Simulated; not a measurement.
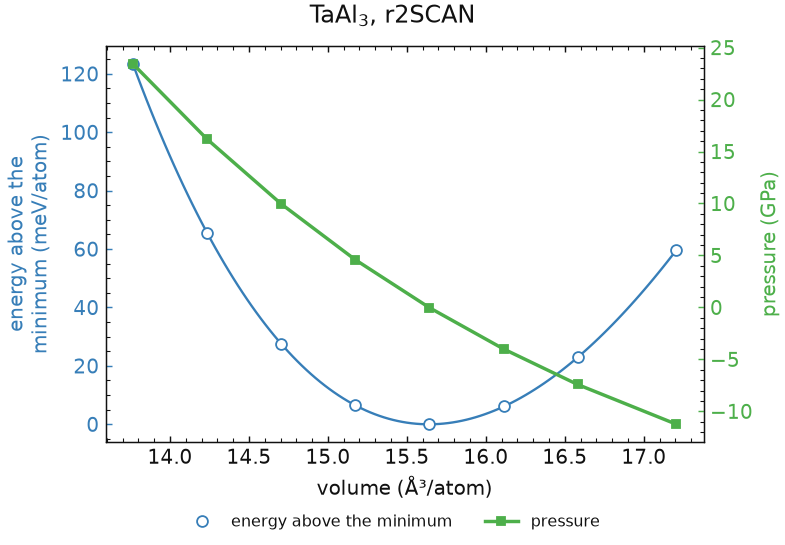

Calculation: third-order Birch-Murnaghan fit to density functional energies at scaled volumes of the given relaxed cell, shape and atoms relaxed at each volume (as far as symmetry leaves them free); energies count from the fitted minimum; plane waves with PAW datasets, Γ-centred k mesh. Level: r2SCAN, no spin polarisation.

- wave cutoff: 500 eV
- k mesh: 16×16×16
- occupations: Gaussian
- smearing width: 0.1 eV

Cell as given: a = 5.044 Å, b = 5.044 Å, c = 5.044 Å, α = 135.30°, β = 135.30°, γ = 65.07°; 4 atoms.

Caption: Energy above the minimum and pressure against volume for TaAl₃, space group I4/mmm (No. 139).

A third-order Birch–Murnaghan fit gives V0 = 15.64 Å³/atom, B0 = 143 GPa and B′ = 4.0. The energy above the minimum is 123.4 meV/atom at volume 13.765 Å³/atom and 59.7 meV/atom at 17.207 Å³/atom; the lowest computed point is at volume 15.643 Å³/atom (0.0 meV/atom). The pressure falls from 23.44 GPa at volume 13.765 Å³/atom to −11.25 GPa at 17.207 Å³/atom, and changes sign near 15.64 Å³/atom. The solid is metallic at every point.

Wall times with 4 atoms in the input, where recorded: r2SCAN fixed-volume relaxation (7 runs), 99 s to 3.2 min each; r2SCAN cell relaxation, 3.2 min. They ran on one thread of Arm Neoverse V1. The times give a sense of scale, and aren't a controlled comparison. The hosts were shared, so the times are rough. The program was a development build.
